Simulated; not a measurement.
**TiPbO3: geometry relaxation (part 1 of 2)**

- system: TiPbO3 (Pm-3m, 10 atoms in the cell)
- method: DFT with r2SCAN, PAW plane waves, Ueff = 6.69 eV on Ti d, spin-polarised

The structure derives from an entry of the Crystallography Open Database. Figures and captions count atoms from 1; the log counts them from 0 in places.

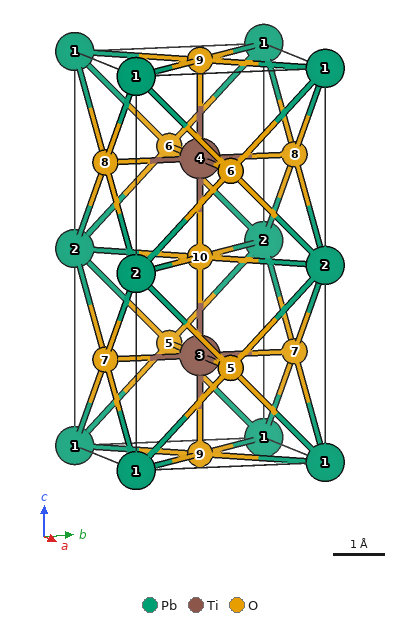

Figure 1. The starting structure (ball-and-stick view of the cell of the calculation, seen slightly off an axis; atoms are numbered from 1 in the order of the input).

The input
```yaml
crystal:
  lattice:
    - [3.97065858, 0.0, 0.0]
    - [0.0, 3.97065858, 0.0]
    - [0.0, 0.0, 7.94131715]
  atoms:
    - { symbol: Pb, position: [0.0, 0.0, 0.0] }
    - { symbol: Pb, position: [0.0, 0.0, 0.5] }
    - { symbol: Ti, position: [0.5, 0.5, 0.25] }
    - { symbol: Ti, position: [0.5, 0.5, 0.75] }
    - { symbol: O, position: [0.0, 0.5, 0.25] }
    - { symbol: O, position: [0.0, 0.5, 0.75] }
    - { symbol: O, position: [0.5, 0.0, 0.25] }
    - { symbol: O, position: [0.5, 0.0, 0.75] }
    - { symbol: O, position: [0.5, 0.5, 0.0] }
    - { symbol: O, position: [0.5, 0.5, 0.5] }
kpoints:
  mp_grid: { grid: [6, 6, 3], shift: [0, 0, 0] }
magnetization:
  spin_polarized: true
scf:
  occupations: { method: fermi_dirac }
  lower_state_search: "off"
hamiltonian:
  pseudopotentials: { kind: paw }
  xc: r2scan
  hubbard:
    projectors: all-electron-ortho-atomic
    sites: [{ species: Ti, l: d, u_eff: 6.69 }]
basis:
  ecutwfc: 500
  fft_grid_basis: typed
relax:
  max_steps: 60
  f_tol: 0.03
output:
  forces: true
  stress: true
  eigenvalues: true
  bader: true
  populations: true
  elf: true
  write_potential: true
  volumetric_format: npy
  dos:
    e_range: [-12, 8]
    de: 0.05
    projected: { site_lists: { O: [O], Pb: [Pb], Ti: [Ti] } }
  write_density: true
checkpoint:
  read: saved_state
```

Launched with:
```bash
dft run input.yaml --threads 2 --pin off --max-ram 4096MiB --backend cpu --events-out ev --progress --plain --runs-dir out
```

The program's output
```
Warning: output.stress: scf.convergence.dr2_threshold = 1e-7 eV (the SCF's general default) is looser than the 1e-9 eV advised for a printed stress (1e-10 eV for each atom of the cell: 10). What an SCF threshold leaves in a stress goes as its square root, and in the free energy as the threshold itself, and one threshold admits the most on a small cell: of the crystals measured, under no hybrid functional and no lock of the moments, on runs that ended without the residual-converged pass, on stresses that held no estimate of that error, the worst erred by over 100 MPa in a component at 1e-7 eV an atom and by under 5 at 1e-10. Every solve of this run answers to scf.convergence.dr2_threshold, and the tensor of one is reported: a single SCF on the reported geometry and on this run's grids (its basis.xc_grid and basis.ecutrho_ratio typed), with scf.convergence.dr2_threshold at 1e-9 eV or tighter, prints it and tightens no other solve. Else set scf.convergence.dr2_threshold to 1e-9 eV or tighter. The threshold is an SCF's pass mark: one that does not reach it within its budget of iterations ends unconverged, or closes short of it on a stop that the run arms, and scf.convergence.dr2_threshold's page says what that costs each kind of run
Pb: projections on atomic orbitals take those of the free atom [Xe 4f14] 5d10 6s2 6p2, of charge +0.00 (hamiltonian.pseudopotentials.projection_atoms); the dataset's partial waves leave at most 2.1e-5 of an orbital's norm unspanned inside its sphere
Ti: projections on atomic orbitals take those of the free atom [Ne] 3s2 3p6 3d2 4s2, of charge +0.00 (hamiltonian.pseudopotentials.projection_atoms); the dataset's partial waves leave at most 4.1e-7 of an orbital's norm unspanned inside its sphere
O: projections on atomic orbitals take those of the free atom [He] 2s2 2p4, of charge +0.00 (hamiltonian.pseudopotentials.projection_atoms); the dataset's partial waves leave at most 1.9e-8 of an orbital's norm unspanned inside its sphere
band count auto-derived: 56 (N_el = 88.0; filled up to band 44; 54 by the electrons, moments and atoms)
Engine: dft, aarch64-unknown-linux-gnu
Pseudopotentials: kind: paw
Pseudopotential: Pb, paw, valence charge 14, recommended cutoff 500 eV (meta_gga), Pb.paw
Pseudopotential: Ti, paw, valence charge 12, recommended cutoff 500 eV (meta_gga), Ti.paw
Pseudopotential: O, paw, valence charge 6, recommended cutoff 500 eV (meta_gga), O.paw
Functional definition: r2SCAN
  parameter k0 = 0.174
  parameter k1 = 0.065
  parameter a1 = 4.9479
  exchange = r2scan_x(k0 = k0, k1 = k1, a1 = a1)
  correlation = r2scan_c
Crystal: 10 atoms, lattice volume = 125.204 Å³
Basis set: ecut = 500 eV, 3197 PW (Γ), exchange–correlation on 120×120×240 points (64 copies of the dense FFT grid, shifted against one another)
Bands: 56, of which v1, the nominal top of the filled ones, is band 44 counted from 1 (43 counted from 0)
Symmetry: 32 space group operations
Space group: Pm-3m (ITA 221), of the structure as read, at distance tolerance 5.0e-5 Å
k-points: 20 of 108
Non-local potential: Pb, projectors of the file, l = 0: 2, l = 1: 2, l = 2: 2, l = 3: 2
Non-local potential: Ti, projectors of the file, l = 0: 3, l = 1: 2, l = 2: 3, l = 3: 1
Non-local potential: O, projectors of the file, l = 0: 2, l = 1: 2, l = 2: 1
PAW form: soft (Blöchl's): semilocal exchange-correlation on the pseudo side does not see the compensation charge
PAW frozen core: Pb, regenerated for the run's functional (the file was generated under x = pbe(κ = 0.804, μ = 0.2195149727645171), c = pbe(β = 0.06672455060314922))
PAW frozen core: Ti, regenerated for the run's functional (the file was generated under x = pbe(κ = 0.804, μ = 0.2195149727645171), c = pbe(β = 0.06672455060314922))
PAW frozen core: O, regenerated for the run's functional (the file was generated under x = pbe(κ = 0.804, μ = 0.2195149727645171), c = pbe(β = 0.06672455060314922))
PAW one-centre angular grid: Pb, 590 points (default); XC on 160 Gauss nodes
PAW one-centre angular grid: Ti, 590 points (default); XC on 160 Gauss nodes
PAW one-centre angular grid: O, 302 points (default); XC on 160 Gauss nodes
Initial density: read from a saved state, or passed on in memory by an earlier SCF of this step, an earlier step, the calling program or the single point that the run made first
Initial wavefunctions: pseudopotential atomic-orbital guess
Functional: x = r2scan, c = r2scan; τ floored in thin density (d = 2e-4 eV/Å³)
iter 1 solved again at ethr=3.21e-6 eV; its pass at ethr=3.10e-3 eV (dr2=2.82e-3 eV) is discarded
SCF iter   1: F=-32260.791191 eV  HF=-32260.746553 eV  |F-HF|=4.46e-2  |Δ(HF+E_count)|=         —  Δρ=2.10e-3 (↑2.10e-3 ↓2.10e-3)  dr2=3.34e-3  dr2_τ=3.10e-3  dr2_m=0.00e0  M=0.000 μB ∫|m|=0.000 μB  β_m=0.30  ethr=3.21e-6  ⟨swp⟩=2.4  Hψ=6476  notcnv=0
preconditioner: auto → Resta (q_TF=auto, 2.573 Å⁻¹)  ε∞=5.2  [insulator: Δε(μ)=3.013 eV  Ē_g=13.702 eV  σ=0.100 eV  W_gap=1.00  n_scr=38 (ndim 8)  ℏωp=28.2 eV  f_vac=0.000  D(μ)=0.00/eV (n_scr^D=0)  ε∞_Penn≈5.2]
spin=Collinear: Resta preconditioning applied to the charge; magnetization (m = ρ↑ − ρ↓) channel mixes plain (no charge-response kernel on spin).
SCF iter   2: F=-32260.794059 eV  HF=-32260.786989 eV  |F-HF|=7.07e-3  |Δ(HF+E_count)|=   4.04e-2  Δρ=1.48e-3 (↑1.48e-3 ↓1.48e-3)  dr2=8.00e-4  dr2_τ=5.68e-4  dr2_m=0.00e0  M=0.000 μB ∫|m|=0.000 μB  β_m=0.41  ethr=3.21e-6  ⟨swp⟩=2.0  Hψ=2317  notcnv=0
SCF iter   3: F=-32260.794329 eV  HF=-32260.792867 eV  |F-HF|=1.46e-3  |Δ(HF+E_count)|=   5.88e-3  Δρ=7.10e-4 (↑7.10e-4 ↓7.10e-4)  dr2=2.00e-4  dr2_τ=1.31e-4  dr2_m=0.00e0  M=0.000 μB ∫|m|=0.000 μB  β_m=0.53  ethr=9.09e-7  ⟨swp⟩=2.0  Hψ=2038  notcnv=0
SCF iter   4: F=-32260.794430 eV  HF=-32260.794428 eV  |F-HF|=1.95e-6  |Δ(HF+E_count)|=   1.56e-3  Δρ=3.45e-5 (↑3.45e-5 ↓3.45e-5)  dr2=1.77e-6  dr2_τ=1.12e-7  dr2_m=0.00e0  M=0.000 μB ∫|m|=0.000 μB  β_m=0.72  ethr=2.27e-7  ⟨swp⟩=2.0  Hψ=2080  notcnv=0
SCF iter   5: F=-32260.794431 eV  HF=-32260.794431 eV  |F-HF|=7.97e-8  |Δ(HF+E_count)|=   2.53e-6  Δρ=1.01e-5 (↑1.01e-5 ↓1.01e-5)  dr2=4.32e-7  dr2_τ=8.05e-9  dr2_m=0.00e0  M=0.000 μB ∫|m|=0.000 μB  β_m=0.80  ethr=2.01e-9  ⟨swp⟩=2.5  Hψ=1809  notcnv=0
SCF iter   6: F=-32260.794431 eV  HF=-32260.794431 eV  |F-HF|=5.17e-8  |Δ(HF+E_count)|=   9.39e-8  Δρ=4.08e-6 (↑4.08e-6 ↓4.08e-6)  dr2=1.04e-7  dr2_τ=1.91e-9  dr2_m=0.00e0  M=0.000 μB ∫|m|=0.000 μB  β_m=0.86  ethr=4.91e-10  ⟨swp⟩=2.4  Hψ=1758  notcnv=0
SCF iter   7: F=-32260.794431 eV  HF=-32260.794431 eV  |F-HF|=1.34e-8  |Δ(HF+E_count)|=   5.72e-9  Δρ=2.22e-6 (↑2.22e-6 ↓2.22e-6)  dr2=2.24e-8  dr2_τ=6.94e-10  dr2_m=0.00e0  M=0.000 μB ∫|m|=0.000 μB  ethr=1.14e-10  ⟨swp⟩=8.8  Hψ=6188  notcnv=0
SCF 1 converged in 7 iterations: F = -32260.794431 eV  dr2 = 2.24e-8
  greatest PAW one-centre occupation: 1.000 electrons in one spin orbital (limit 2), on the Ti atom at site 3 (counted from 0), in its partial waves of l = 0
relax step   1: F+E_penalty+E_count = -32260.79443080 eV  Δ(F+E_penalty+E_count) = +0.000e0 eV  max|allowed force component| = 7.597e-29 eV/Å  Δτ_max = 0.0000 Å  (7 SCF iters, accepted)
Initial density: handed on by an earlier stage of this run
Initial wavefunctions: those handed on with the density
iter 1 solved again at ethr=2.54e-11 eV; its pass at ethr=3.10e-3 eV (dr2=2.24e-8 eV) is discarded
SCF iter   1: F=-32260.794431 eV  HF=-32260.794431 eV  |F-HF|=1.34e-8  |Δ(HF+E_count)|=         —  Δρ=2.22e-6 (↑2.22e-6 ↓2.22e-6)  dr2=2.24e-8  dr2_τ=6.94e-10  dr2_m=0.00e0  M=0.000 μB ∫|m|=0.000 μB  β_m=0.30  ethr=2.54e-11  ⟨swp⟩=1.0  Hψ=3665  notcnv=0
preconditioner: auto → Resta (q_TF=auto, 2.573 Å⁻¹)  ε∞=5.2  [insulator: Δε(μ)=2.986 eV  Ē_g=13.687 eV  σ=0.100 eV  W_gap=1.00  n_scr=38 (ndim 8)  ℏωp=28.2 eV  f_vac=0.000  D(μ)=0.00/eV (n_scr^D=0)  ε∞_Penn≈5.2]
spin=Collinear: Resta preconditioning applied to the charge; magnetization (m = ρ↑ − ρ↓) channel mixes plain (no charge-response kernel on spin).
SCF iter   2: F=-32260.794431 eV  HF=-32260.794431 eV  |F-HF|=1.05e-9  |Δ(HF+E_count)|=   1.54e-9  Δρ=9.59e-7 (↑9.59e-7 ↓9.59e-7)  dr2=4.98e-9  dr2_τ=1.03e-10  dr2_m=0.00e0  M=0.000 μB ∫|m|=0.000 μB  ethr=2.54e-11  ⟨swp⟩=7.3  Hψ=5586  notcnv=0
SCF 2 converged in 2 iterations: F = -32260.794431 eV  dr2 = 4.98e-9
```

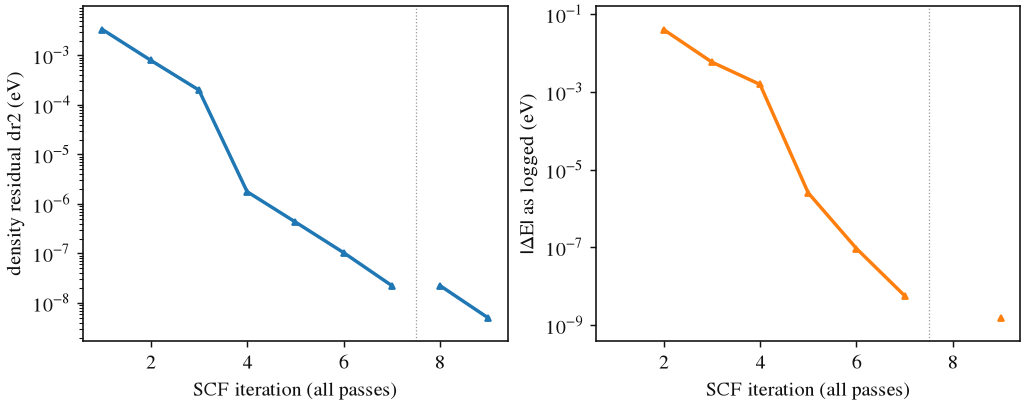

Figure 2. Convergence of the self-consistent field: density residual dr2 and size of the energy change against the SCF iteration. Dotted lines part the SCF passes that the log prints in full.

```
SCF converged after 2 iterations
Magnetization: 0.0000 μB (44.0000 up, 44.0000 down)
Absolute magnetization: 0.0000 μB (∫|ρ↑−ρ↓|)
Spin contamination: 0.0000 ħ² per cell (⟨S²⟩ above its minimum at these occupations)
Per-site moments (μB) at R_I (Å): [(0.0, 1.158167837444797), (0.0, 1.158167837444797), (0.0, 0.81894833109375), (0.0, 0.81894833109375), (0.0, 0.8189483321250001), (0.0, 0.8189483321250001), (0.0, 0.8189483321250001), (0.0, 0.8189483321250001), (0.0, 0.81894833109375), (0.0, 0.81894833109375)]
Free energy (F): -32260.794431 eV
Harris-Foulkes:  -32260.794431 eV  (|F-HF|=1.05e-9)
Internal energy: -32260.794431 eV  (E = F + TS)
E sigma→0 (E₀):  -32260.794431 eV
Entropy (-TS):   -0.000000 eV (-0.000 meV/atom)
Fermi energy:    11.831630 eV
--- Per-component energies (eV) ---
  E_band       = -420.214693
  E_kinetic    = 2170.341550
  E_local      = -5164.826551  (includes V_loc(G=0)·N_el)
  E_nonlocal   = 983.177830
  E_hartree    = 1969.823140
  E_xc         = -1051.331447
  E_vxc        = -1199.642059  (∫ρ·V_xc dr)
  E_hubbard    = 9.967239  (on-site DFT+U / exact-exchange correction)
  E_vhub       = 7.137891  (the Hubbard potential's part of the band-sum identity)
  E_paw        = -23921.016500  (= ΣΔE_a)
  E_vpaw       = -1235.708267  (= ΣTr[D̂ρ^β])
  E_aug_tail   = 0.006579  (compensation charges beyond the density's cutoff)
  E_vtau       = 79.652903  (kinetic-family band-sum trace: ∫τ·v_τ [+ j·A + Jᵃ·Aᵃ] dr)
  E_ewald      = -7258.168715
  E_core_change = 1.232445  (= ΣΔE_core)
  E_smearing   = -0.000000  (= −TS)
  E_closure    = -0.000000  (closes the sum)
  Σ components = -32260.794431   (vs F -32260.794431, Δ=0.00e0)
```

Time and hardware: the run behind this (10 atoms in its input) needed 57 s of wall time on 2 threads of Arm Neoverse V1, with a peak memory of 1.1 GiB. The host was shared, so the time is rough. The program was a development build.
